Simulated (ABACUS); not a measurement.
# TiAu (P-6m2) in ABACUS: further runs

The runs below take TiAu through equation of state, with LDA.

All numbers are computed with ABACUS 3.10.1; they aren't measurements. Logs are shortened: lines on timing, memory, paths and dates and some standing lists are left out, and cuts for length are marked.

## 1. The crystal as given

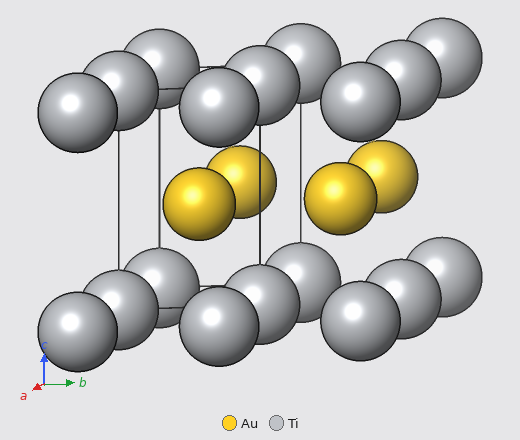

The structure, seen slightly off an axis (gold amber, titanium light grey).

Measurements of this composition are mostly on another form, of space group No. 51.

## 2. Equation of state, LDA, 16.53 Å³/atom (volume scaled by 0.94)

Contents of run_abacus.py:

```python
"""ABACUS run from a structure file: ASE reads it, the script writes STRU, KPT and INPUT."""
import re
import subprocess
from ase.io import read
from ase.units import Bohr

atoms = read("TiAu.xyz")
atoms = atoms[(-atoms.numbers).argsort(kind="stable")]  # ABACUS lists atoms element by element
pseudo = {'Au': 'Au_ONCV_PBE-1.2.upf', 'Ti': 'Ti_ONCV_PBE-1.2.upf'}
orbital = {}
magmoms = None
kmesh = [7, 7, 4]
params = {
    'suffix': 'TiAu',
    'calculation': 'scf',
    'basis_type': 'pw',
    'pseudo_dir': './',
    'symmetry': 1,
    'dft_functional': 'pz',
    'ecutwfc': 84,
    'pseudo_rcut': 7,
    'nspin': 1,
    'nbands': 20,
    'ks_solver': 'dav',
    'smearing_method': 'fd',
    'smearing_sigma': 0.00367493,
    'scf_thr': 1e-08,
    'scf_nmax': 100,
    'mixing_type': 'broyden',
    'mixing_beta': 0.7,
    'cal_force': 1,
    'cal_stress': 1,
    'kpar': 4,
}

symbols = atoms.get_chemical_symbols()
elements = list(dict.fromkeys(symbols))
lines = ["ATOMIC_SPECIES"] + [f"{e} {atoms.get_masses()[symbols.index(e)]:.4f} {pseudo[e]}" for e in elements]
if orbital:
    lines += ["", "NUMERICAL_ORBITAL"] + [orbital[e] for e in elements]
lines += ["", "LATTICE_CONSTANT", f"{1 / Bohr:.10f}", "", "LATTICE_VECTORS"]
lines += [" ".join(f"{x:.10f}" for x in v) for v in atoms.cell]
lines += ["", "ATOMIC_POSITIONS", "Direct"]
for e in elements:
    lines += ["", e, "0.0", str(symbols.count(e))]
    for i, p in enumerate(atoms.get_scaled_positions(wrap=False)):
        if symbols[i] == e:
            mag = "" if magmoms is None else " mag " + " ".join(str(x) for x in (magmoms[i] if isinstance(magmoms[i], list) else [magmoms[i]]))
            lines.append(" ".join(f"{x:.10f}" for x in p) + " 1 1 1" + mag)
open("STRU", "w").write("\n".join(lines) + "\n")
open("KPT", "w").write("K_POINTS\n0\nGamma\n%d %d %d 0 0 0\n" % tuple(kmesh))
open("INPUT", "w").write("INPUT_PARAMETERS\n" + "".join(f"{k:<20s}{v}\n" for k, v in params.items()))

done = subprocess.run(['mpirun', '-np', '4', 'abacus'])
if done.returncode:
    raise SystemExit(done.returncode)
log = open("OUT.TiAu/running_scf.log").read()
print("final energy (eV):", re.findall(r"FINAL_ETOT_IS (\S+)", log))
```

Contents of TiAu.xyz:

```xyz
2
Lattice="2.9255103325 0.0000000000 0.0000000000 -1.4627551662 2.5335662670 0.0000000000 0.0000000000 0.0000000000 4.4610527716" Properties=species:S:1:pos:R:3 pbc="T T T"
Au    -0.0000000001      1.6890441781      2.2305263858
Ti     0.0000000000      0.0000000000      0.0000000000
```

Potentials or basis: SG15 ONCV 1.2 PBE, plane waves.

Run with:

```
$ OMP_NUM_THREADS=1 python run_abacus.py > log
```

running log:

```text
ABACUS v3.10.1

               Atomic-orbital Based Ab-initio Computation at UStc

 ------------------------------------------------------------------------------------

 READING GENERAL INFORMATION
                           global_out_dir = OUT.TiAu/
                           global_in_card = INPUT
                               pseudo_dir = ./
                              orbital_dir =
                                    DSIZE = 4
                                    GSIZE = 1

 READING UNITCELL INFORMATION
                                    ntype = 2
                  lattice constant (Bohr) = 1.88973
              lattice constant (Angstrom) = 1

 READING ATOM TYPE 1
                               atom label = Au
                      L=0, number of zeta = 1
                      L=1, number of zeta = 1
                      L=2, number of zeta = 1
             number of atom for this type = 1

 READING ATOM TYPE 2
                               atom label = Ti
                      L=0, number of zeta = 1
                      L=1, number of zeta = 1
                      L=2, number of zeta = 1
             number of atom for this type = 1

                        TOTAL ATOM NUMBER = 2
DIRECT COORDINATES
    atom                   x                   y                   z     mag                  vx                  vy                  vz
taud_Au1            0.3333333333        0.6666666667        0.5000000000  0.0000        0.0000000000        0.0000000000        0.0000000000
taud_Ti1            0.0000000000        0.0000000000        0.0000000000  0.0000        0.0000000000        0.0000000000        0.0000000000

                          Volume (Bohr^3) = 223.135
                             Volume (A^3) = 33.0652

 Lattice vectors: (Cartesian coordinate: in unit of a_0)
             +2.92551                  +0                  +0
             -1.46276            +2.53357                  +0
                   +0                  +0            +4.46105
 Reciprocal vectors: (Cartesian coordinate: in unit of 2 pi/a_0)
            +0.341821            +0.19735                  -0
                   -0           +0.394701                  -0
                   +0                  -0           +0.224162
 The esolver type has been set to : ksdft_pw

                PAO radial cut off (Bohr) = 7

 Read in pseudopotential file is Au_ONCV_PBE-1.2.upf
                     pseudopotential type = NC
          exchange-correlation functional = PBE
                 nonlocal core correction = 0
                        valence electrons = 19
                                     lmax = 3
                           number of zeta = 0
                     number of projectors = 8
                           L of projector = 0
                           L of projector = 0
                           L of projector = 1
                           L of projector = 1
                           L of projector = 2
                           L of projector = 2
                           L of projector = 3
                           L of projector = 3
 XC functional updated to : pz
          exchange-correlation functional = PZ
                PAO radial cut off (Bohr) = 7

 Read in pseudopotential file is Ti_ONCV_PBE-1.2.upf
                     pseudopotential type = NC
          exchange-correlation functional = PBE
                 nonlocal core correction = 0
                        valence electrons = 12
                                     lmax = 2
                           number of zeta = 0
[... 5 lines left out ...]
                           L of projector = 2
                           L of projector = 2
 XC functional updated to : pz
          exchange-correlation functional = PZ
     initial pseudo atomic orbital number = 0

 SETUP THE ELECTRONS NUMBER
            electron number of element Au = 19
      total electron number of element Au = 19
            electron number of element Ti = 12
      total electron number of element Ti = 12
            AUTOSET number of electrons:  = 31
                           occupied bands = 16
                                   NBANDS = 20
                                   NLOCAL = 18

%%%%%%%%%%%%%%%%%%%%%%%%%%%%%%%%%%%%%%%%%%%%%%%%%%%%%%%%%%%%%%%%%%%%%%%%%%%%%%%%%%%%%%%%%%%%%%%%%%%%%%%%%%
 Warning: the number of valence electrons in pseudopotential > 11 for Au: [Xe] 4f14 5d10 6s1
 Warning: the number of valence electrons in pseudopotential > 4 for Ti: [Ar] 3d2 4s2
 Pseudopotentials with additional electrons can yield (more) accurate outcomes, but may be less efficient.
 If you're confident that your chosen pseudopotential is appropriate, you can safely ignore this warning.
%%%%%%%%%%%%%%%%%%%%%%%%%%%%%%%%%%%%%%%%%%%%%%%%%%%%%%%%%%%%%%%%%%%%%%%%%%%%%%%%%%%%%%%%%%%%%%%%%%%%%%%%%%

 SETUP THE PLANE WAVE BASIS
 energy cutoff for charge/potential (unit:Ry) = 336
            fft grid for charge/potential = [ 36, 36, 50 ]
                        fft grid division = [ 1, 1, 1 ]
        big fft grid for charge/potential = [ 36, 36, 50 ]
                                     nbxx = 64800
                                     nrxx = 64800

 SETUP PLANE WAVES FOR CHARGE/POTENTIAL
                    number of plane waves = 23143
                         number of sticks = 703

 PARALLEL PW FOR CHARGE/POTENTIAL
     PROC   COLUMNS(POT)             PW
[... 40 lines left out ...]
                   SPACE GROUP OPERATIONS = 12
                                       C2 = 3
                                       C3 = 2
                                       C4 = 0
                                       C6 = 0
                                       S1 = 4
                                       S3 = 2
                                       S4 = 0
                                       S6 = 0
                              POINT GROUP = D_3h
                                       C2 = 3
                                       C3 = 2
                                       C4 = 0
                                       C6 = 0
                                       S1 = 4
                                       S3 = 2
                                       S4 = 0
                                       S6 = 0
               POINT GROUP IN SPACE GROUP = D_3h

 SETUP K-POINTS
                                    nspin = 1
                   Input type of k points = Monkhorst-Pack(Gamma)
                                   nkstot = 196
                       right hand lattice = 1
(for reciprocal lattice: )
                             BRAVAIS TYPE = 4
                     BRAVAIS LATTICE NAME = 04. Hexagonal cell
                                    ibrav = 4
                       right hand lattice = 1
(for k-lattice: )
                             BRAVAIS TYPE = 4
                     BRAVAIS LATTICE NAME = 04. Hexagonal cell
                                    ibrav = 4
                       right hand lattice = 1
                        ROTATION MATRICES = 24
                               nkstot_ibz = 24
K-POINTS REDUCTION ACCORDING TO SYMMETRY
     IBZ    DIRECT_X    DIRECT_Y    DIRECT_Z  WEIGHT  ibz2bz
       1  0.00000000  0.00000000  0.00000000  0.0051       0
       2 -0.14285714  0.14285714  0.00000000  0.0306       1
       3 -0.28571429  0.28571429  0.00000000  0.0306       2
       4 -0.42857143  0.42857143  0.00000000  0.0306       3
       5 -0.14285714  0.28571429  0.00000000  0.0306       8
       6 -0.28571429  0.42857143  0.00000000  0.0612       9
[... 16 lines left out ...]
      23  0.42857143  0.42857143  0.50000000  0.0306     108
      24  0.42857143  0.28571429  0.50000000  0.0306     114

                               nkstot now = 24
[... K-POINTS DIRECT COORDINATES: 24 rows ...]

           k-point number in this process = 6
       minimum distributed K point number = 6
[... stars of the k points ...]

[... K-POINTS CARTESIAN COORDINATES: 6 rows ...]

[... K-POINTS DIRECT COORDINATES: 6 rows ...]

 SETUP PLANE WAVES FOR WAVE FUNCTIONS
     energy cutoff for wavefunc (unit:Ry) = 84
              fft grid for wave functions = [ 36, 36, 50 ]
                    number of plane waves = 3525
                         number of sticks = 199

 PARALLEL PW FOR WAVE FUNCTIONS
     PROC   COLUMNS(POT)             PW
        1            199           3525
 --------------- sum -------------------
        1            199           3525

 SETUP NONLOCAL PSEUDOPOTENTIALS IN PLANE WAVE BASIS
 Au non-local projectors:
 projector 1 L=0
 projector 2 L=0
 projector 3 L=1
 projector 4 L=1
 projector 5 L=2
 projector 6 L=2
 projector 7 L=3
 projector 8 L=3
 Ti non-local projectors:
 projector 1 L=0
 projector 2 L=0
 projector 3 L=1
 projector 4 L=1
 projector 5 L=2
 projector 6 L=2
      TOTAL NUMBER OF NONLOCAL PROJECTORS = 50

 Init Non-Local PseudoPotential table :
 Init Non-Local-Pseudopotential done.

                                     npwx = 2918

 -------------------------------------------
 SELF-CONSISTENT
 -------------------------------------------
                                 init_chg = atomic

 PW ALGORITHM --------------- ION=   1  ELEC=   1--------------------------------
 Notice: Threshold on eigenvalues was too large.
 hsover_error=0.31 > DRHO=0.145298
 Origin diag ethr = 0.01
 New diag ethr = 0.000468703

 Density error is 0.1365896066
                          Error Threshold = 0.00046870332465
----------------------------------------------------------
     Energy           Rydberg                 eV
----------------------------------------------------------
 E_KohnSham     -389.6395907745      -5301.3186009209
 E_Harris       -394.5377448496      -5367.9614060247
 E_Fermi        1.3537135074         18.4182171601
----------------------------------------------------------
[... 75 lines left out ...]
 Density error is 1.03026239529e-09
                          Error Threshold = 5.72619607261e-11
----------------------------------------------------------
     Energy           Rydberg                 eV
----------------------------------------------------------
 E_KohnSham     -389.6841746136      -5301.9251951719
 E_KS(sigma->0) -389.6829591746      -5301.9086582765
 E_Harris       -389.6841639645      -5301.9250502838
 E_band         -27.6130924322       -375.6953964782
 E_one_elec     -136.0248582811      -1850.7131422653
 E_Hartree      79.8946289124        1087.0221928048
 E_xc           -39.1515318462       -532.6839185364
 E_Ewald        -294.3999825209      -4005.5172533842
 E_entropy(-TS) -0.0024308779        -0.0330737909
 E_descf        0.0000000000         0.0000000000
 E_exx          0.0000000000         0.0000000000
 E_Fermi        1.3174003107         17.9241507719
----------------------------------------------------------

 charge density convergence is achieved
 final etot is -5301.9251952 eV
 EFERMI = 17.924150772 eV

 STATE ENERGY(eV) AND OCCUPATIONS    NSPIN == 1
 1/6 kpoint (Cartesian) = 0.0000 0.0000 0.0000 (2905 pws)
       1       -88.5027      0.0102041
       2       -39.7355      0.0102041
       3       -39.5638      0.0102041
       4       -39.5638      0.0102041
       5       -38.8845      0.0102041
       6       -15.1800      0.0102041
[... 122 lines left out ...]
      19        20.9756    3.83216e-28
      20        24.2101    3.08155e-56

------------------------------------------------------------------------------------------
 TOTAL-FORCE (eV/Angstrom)
------------------------------------------------------------------------------------------
                       Au1         0.0000000000         0.0000000000         0.0000000000
                       Ti1         0.0000000000         0.0000000000         0.0000000000
------------------------------------------------------------------------------------------

----------------------------------------------------------------
 TOTAL-STRESS (KBAR)
----------------------------------------------------------------
       -32.2204135605         0.0000000006        -0.0000000000
         0.0000000006       -32.2204135600         0.0000000000
        -0.0000000000        -0.0000000000       -23.5061759334
----------------------------------------------------------------
 TOTAL-PRESSURE: -29.315668 KBAR

 --------------------------------------------
 !FINAL_ETOT_IS -5301.9251951719243152 eV
 --------------------------------------------
```

It took 7.8 s on 4 MPI ranks of Intel Xeon Platinum 8488C (Sapphire Rapids), shared host; peak memory 0.36 GiB.

Results:

```
Free energy            : -5301.9252 eV
Pressure               : -2.9 GPa
Band gap on the k mesh : none (metal or under the smearing width)
```

Caveat: the potentials were made for another functional, which shifts forces and pressure.

## 3. Equation of state, LDA, 17.24 Å³/atom (volume scaled by 0.98)

run_abacus.py is that of step 2.

Contents of TiAu.xyz:

```xyz
2
Lattice="2.9664318609 0.0000000000 0.0000000000 -1.4832159304 2.5690053501 0.0000000000 0.0000000000 0.0000000000 4.5234531999" Properties=species:S:1:pos:R:3 pbc="T T T"
Au    -0.0000000001      1.7126702335      2.2617265999
Ti     0.0000000000      0.0000000000      0.0000000000
```

Potentials or basis: SG15 ONCV 1.2 PBE, plane waves.

Run with:

```
$ OMP_NUM_THREADS=1 python run_abacus.py > log
```

It took 7.6 s on 4 MPI ranks of Intel Xeon Platinum 8488C (Sapphire Rapids), shared host; peak memory 0.36 GiB.

It converged, with:

```
Free energy            : -5301.8739 eV
Pressure               : -8.6 GPa
Band gap on the k mesh : none (metal or under the smearing width)
```

Caveat: the potentials were made for another functional, which shifts forces and pressure.

## 4. Equation of state, LDA, 17.94 Å³/atom (volume scaled by 1.02)

run_abacus.py is that of step 3.

Contents of TiAu.xyz:

```xyz
2
Lattice="3.0062544901 0.0000000000 0.0000000000 -1.5031272450 2.6034927586 0.0000000000 0.0000000000 0.0000000000 4.5841779385" Properties=species:S:1:pos:R:3 pbc="T T T"
Au    -0.0000000001      1.7356618392      2.2920889692
Ti     0.0000000000      0.0000000000      0.0000000000
```

Run with:

```
$ OMP_NUM_THREADS=1 python run_abacus.py > log
```

It took 8.6 s on 4 MPI ranks of Intel Xeon Platinum 8488C (Sapphire Rapids), shared host; peak memory 0.4 GiB.

Results (log left out):

- Free energy: -5301.7784 eV
- Pressure: -13.0 GPa
- Band gap on the k mesh: none (metal or under the smearing width)

Caveat: the potentials were made for another functional, which shifts forces and pressure.

## 5. Equation of state, LDA, 18.64 Å³/atom (volume scaled by 1.06)

run_abacus.py is that of step 4.

Contents of TiAu.xyz:

```xyz
2
Lattice="3.0450491494 0.0000000000 0.0000000000 -1.5225245747 2.6370899192 0.0000000000 0.0000000000 0.0000000000 4.6433351463" Properties=species:S:1:pos:R:3 pbc="T T T"
Au    -0.0000000002      1.7580599462      2.3216675732
Ti     0.0000000000      0.0000000000      0.0000000000
```

Run with:

```
$ OMP_NUM_THREADS=1 python run_abacus.py > log
```

Wall time 8.7 s (4 MPI ranks of Intel Xeon Platinum 8488C (Sapphire Rapids), shared host); peak memory 0.4 GiB.

It converged, with:

```
Free energy            : -5301.6489 eV
Pressure               : -16.4 GPa
Band gap on the k mesh : none (metal or under the smearing width)
```

Caveat: the potentials were made for another functional, which shifts forces and pressure.

## 6. Equation of state, LDA

Potentials or basis: SG15 ONCV 1.2 PBE, plane waves.

This step only gathers the single runs of the series.

Results:

```
Equilibrium volume                        : 16.24 Å³/atom (rough: see the caveat)
Bulk modulus at fixed shape and positions : 167 GPa (rough)
```

Energy against volume, from the lowest point:
| volume (Å³/atom) | energy (meV/atom) |
| --- | --- |
| 16.533 | 0.00 |
| 17.236 | 25.66 |
| 17.940 | 73.41 |
| 18.643 | 138.17 |

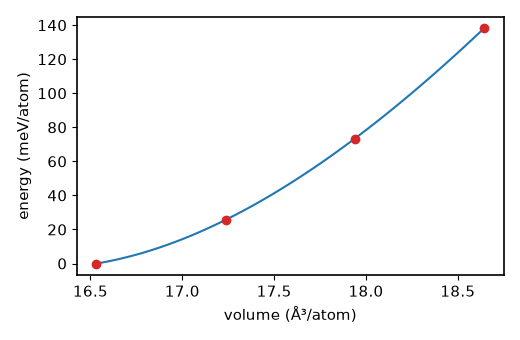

The points and the Birch-Murnaghan fit.

Caveat: the minimum lies outside the volumes run; the cell was scaled at fixed shape and fractional positions, which overstates the stiffness of a crystal with free parameters, most of all of layers and chains; the potentials were made for another functional, which shifts forces and pressure. Spin-orbit coupling is left out, which matters for the levels of Au.
